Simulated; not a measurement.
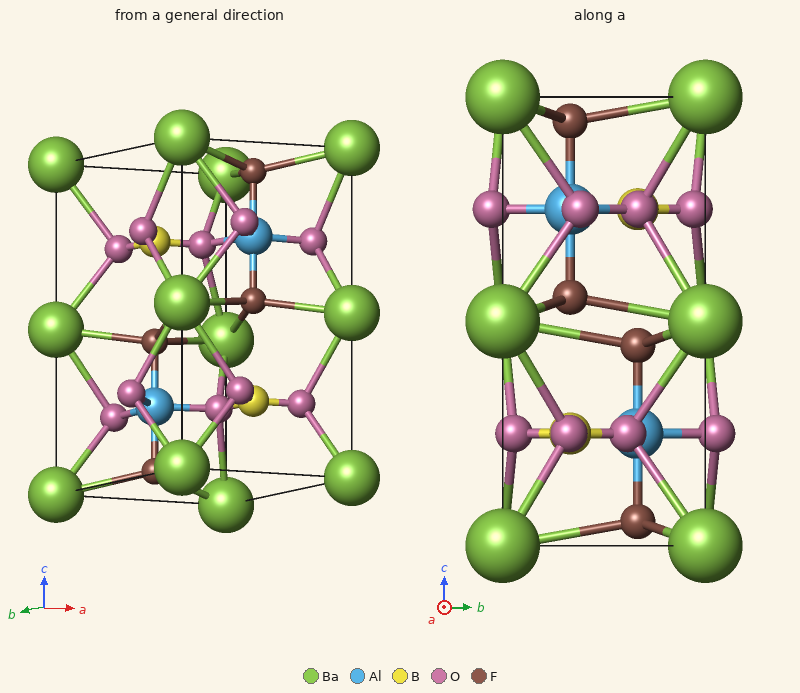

Crystal structure, ball-and-stick style, seen from a general direction and along the a axis. The frame is the conventional unit cell; atoms at its boundary are shown with their periodic copies.

Cell constants: a = 4.887 Å, b = 4.887 Å, c = 9.372 Å, α = 90.00°, β = 90.00°, γ = 120.00°.

Treated as bonds: Al–F up to 2.31 Å, Al–O up to 2.26 Å, B–O up to 1.74 Å, Ba–F up to 3.54 Å, Ba–O up to 3.65 Å (cut-off distances).

### Determine the stoichiometry.

BaAlBO3F2. The cell holds 2 Ba, 2 Al, 2 B, 6 O, 4 F, counting shared atoms by their share.

### What are the neighbours of Al?

Each Al has three O and two F in a trigonal bipyramidal arrangement (about 1.8 Å to O, 1.8 Å to F).

### How do the bonded atoms link up through the crystal?

With all bonds counted the structure is a three-dimensional framework. Leaving out the bonds to Ba, what remains is AlBO3F2 layers parallel to (001).

Its origin is a structure listed in the Materials Project. Earlier steps of the study may have refined or changed the cell and positions. The program was used for an electronic-structure calculation on it.

At this level of theory the cell isn't at rest (compressed, at 4 GPa), so its distances can differ from those at equilibrium, the more so the softer the solid.

Timing: the run behind this (16 atoms in its input) took 25 s of wall time on one NVIDIA H100 GPU, with 2 threads of AMD EPYC 7R13 (Zen 3). The host was shared, so the time is rough. The program was a development build.
